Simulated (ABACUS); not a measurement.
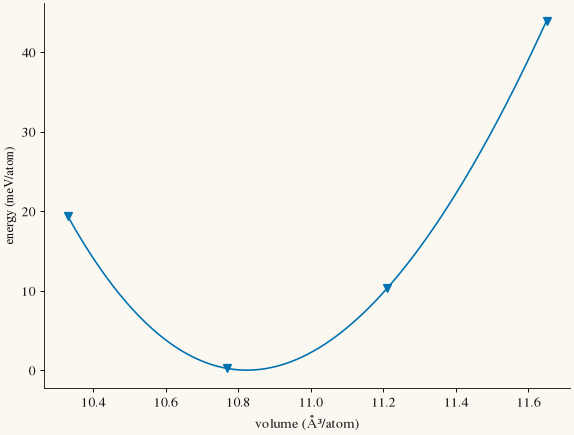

The figure shows the energy against volume.

Computed with ABACUS 3.10.1: DFT in plane waves or numerical atomic orbitals with pseudopotentials, no spin polarisation; energies at scaled volumes of the given cell, shape and fractions fixed, counted from the fit's minimum, third-order Birch-Murnaghan fit. Level: PBEsol.

**For which of these solids was it computed?**
A. TlCl, Pm-3m (No. 221)
B. ZrO₂, Fm-3m (No. 225)
C. NaCl, Pm-3m (No. 221)

B, ZrO₂: energy from 0.21 meV/atom to 43.92 meV/atom, V0 10.82 Å³/atom, B0 254 GPa. The others give: NaCl, energy from 0.43 meV/atom to 18.51 meV/atom, V0 20.5 Å³/atom, B0 29.5 GPa; TlCl, energy from 0.54 meV/atom to 25.52 meV/atom, V0 26.87 Å³/atom, B0 30.9 GPa.

For TlCl, limits of the calculation: spin-orbit coupling left out, heavy elements.

Run times: 15 timed runs behind this (PBEsol equation of state; inputs of 2 to 3 atoms) took 2.2 to 16 s of wall time each (median 3.6 s), on 4 MPI ranks of various AMD EPYC and Intel Xeon processors. The hosts were shared, so the times are rough.
